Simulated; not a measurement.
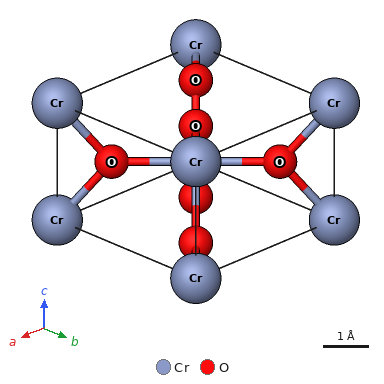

Structure drawing (ball-and-stick), viewed along [111]. The wireframe shows the conventional unit cell.

The lattice constants are a = 4.445 Å, b = 4.445 Å, c = 2.921 Å, α = 90.00°, β = 90.00°, γ = 90.00°.

The composition is CrO$_{2}$.

### What are the neighbours of Cr?

Each Cr has six O in a distorted octahedral arrangement at about 1.9 Å. Some metal-metal contacts may not be counted.

### What is the coordination of O?

Three Cr at about 1.9 Å.

### Is the bonded network molecular, chain-like, layered or three-dimensional?

The bonds build a three-dimensional framework.

It goes back to a structure as deposited in the Crystallography Open Database. It was relaxed at fixed volume with DFT PBE, spin-orbit coupling, plane waves, PAW.

Time and hardware: the PBE fixed-volume relaxation with spin-orbit coupling behind this (6 atoms in its input) needed 48 s of wall time on 4 threads of Arm Neoverse V1, with a peak memory of 0.89 GiB. The host was shared, so the time is rough. The program was a development build.
